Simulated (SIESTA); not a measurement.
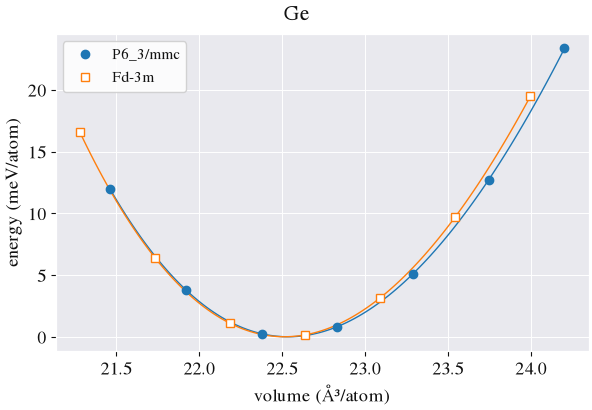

The figure shows the energy against volume, with one curve for each structure, for Ge. Each energy curve has its own zero, so the curves don't rank the structures.

Computed with SIESTA 5.4.2: DFT in numerical atomic orbitals with pseudopotentials, no spin polarisation; energies at scaled volumes of the given cell, shape and fractions fixed, counted from the fit's minimum, third-order Birch-Murnaghan fit. Level: LDA.

| setting | value |
| --- | --- |
| occupations | Fermi–Dirac |
| smearing width | 0.05 eV |
| potentials | PseudoDojo 0.4 standard, converted to PSML, two zetas on semicore shells |

Settings that differ: P6_3/mmc: k mesh 8×8×4; Fd-3m: k mesh 8×8×8.

Give the values behind the plot as a table.

P6_3/mmc:
```json
{"volume (Å³/atom)": "21.46", "energy (meV/atom)": "11.97"}
{"volume (Å³/atom)": "21.92", "energy (meV/atom)": "3.78"}
{"volume (Å³/atom)": "22.38", "energy (meV/atom)": "0.26"}
{"volume (Å³/atom)": "22.83", "energy (meV/atom)": "0.83"}
{"volume (Å³/atom)": "23.29", "energy (meV/atom)": "5.09"}
{"volume (Å³/atom)": "23.75", "energy (meV/atom)": "12.71"}
{"volume (Å³/atom)": "24.20", "energy (meV/atom)": "23.36"}
```

Fd-3m:
```json
{"volume (Å³/atom)": "21.28", "energy (meV/atom)": "16.59"}
{"volume (Å³/atom)": "21.73", "energy (meV/atom)": "6.38"}
{"volume (Å³/atom)": "22.19", "energy (meV/atom)": "1.11"}
{"volume (Å³/atom)": "22.64", "energy (meV/atom)": "0.17"}
{"volume (Å³/atom)": "23.09", "energy (meV/atom)": "3.14"}
{"volume (Å³/atom)": "23.54", "energy (meV/atom)": "9.70"}
{"volume (Å³/atom)": "24.00", "energy (meV/atom)": "19.48"}
```

Caveats: mulliken charges mean little with such far-reaching orbitals; the atomic fractions, and in a volume scan the shape, are frozen while scaling, which makes layered, chain and framework solids too stiff.

Time and hardware: of two timed runs behind this (LDA equation of state; inputs of 2 to 4 atoms), the shorter needed 7.4 min of wall time and the longer 12 min, on one thread of Arm Neoverse V1 or Intel Xeon 6975P-C (Granite Rapids). The hosts were shared with other jobs.
